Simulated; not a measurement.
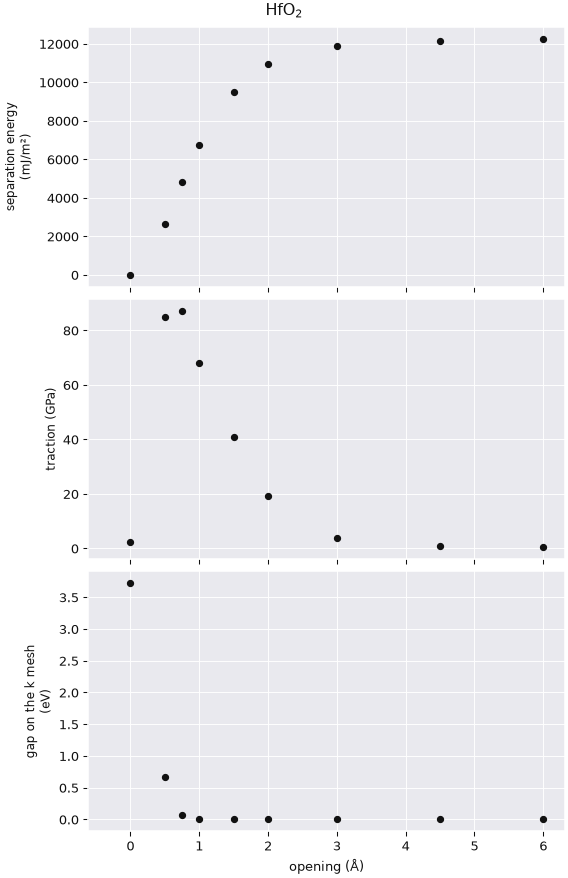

The plot gives the computed separation energy, traction and gap on the k mesh against opening for HfO₂, space group Fm-3m (No. 225).

Starting cell:
```xyz
12
Lattice="-2.5575 -2.5575 0.0000 2.5575 -2.5575 0.0000 0.0000 0.0000 10.2300" Properties=species:S:1:pos:R:3 pbc="T T T"
Hf    0.0000    0.0000    9.5906
Hf    0.0000   -2.5575    1.9181
Hf    0.0000    0.0000    4.4756
Hf    0.0000   -2.5575    7.0331
O    -1.2788   -1.2788    0.6394
O     1.2788   -1.2788    3.1969
O    -1.2788   -1.2788    5.7544
O     1.2788   -1.2788    8.3119
O    -1.2788   -1.2788    3.1969
O     1.2788   -1.2788    5.7544
O    -1.2788   -1.2788    8.3119
O     1.2788   -1.2788    0.6394
```

Computed with an electronic-structure code: rigid opening of a crystal across a plane by lengthening cell vector c along the normal, one cut a cell, unrelaxed, by plane-wave density functional theory with PAW datasets, free energies less that of the undisturbed cell; scalar-relativistic. Level: PBE, no spin polarisation.

- wave cutoff: 420 eV
- k mesh: 6×6×3
- occupations: Gaussian
- smearing width: 0.05 eV
- k shift: (0, 0, 0) (mesh steps)
- start: as given
- height of the cut: 0 (fraction of cell vector c)

The points at opening −0.30 Å, −0.15 Å and 0.25 Å are left out of the plot. What values does the calculation give there?

| opening (Å) | separation energy (mJ/m²) | traction (GPa) | gap on the k mesh (eV) |
| --- | --- | --- | --- |
| −0.30 | 1379.5 | −102 | 2.518 |
| −0.15 | 299.8 | −44 | 3.281 |
| 0.25 | 800.4 | 57 | 2.420 |

Limits of the calculation: gap closes along the scan on a mesh chosen for the insulator; odd k mesh can miss points on the zone edge; reference crystal is not relaxed.

Timing: 12 of the runs behind this (PBE single point; inputs of 12 atoms) took 5.7 to 33 s of wall time each (median 15 s), on 2 threads of Arm Neoverse V2 or Intel Xeon Platinum 8488C (Sapphire Rapids). Launch command: `dft run input.yaml --threads 2 --pin off --max-ram 5120MiB --backend cpu --events-out ev --progress --plain --runs-dir out`. The hosts were shared, and the program was a development build.
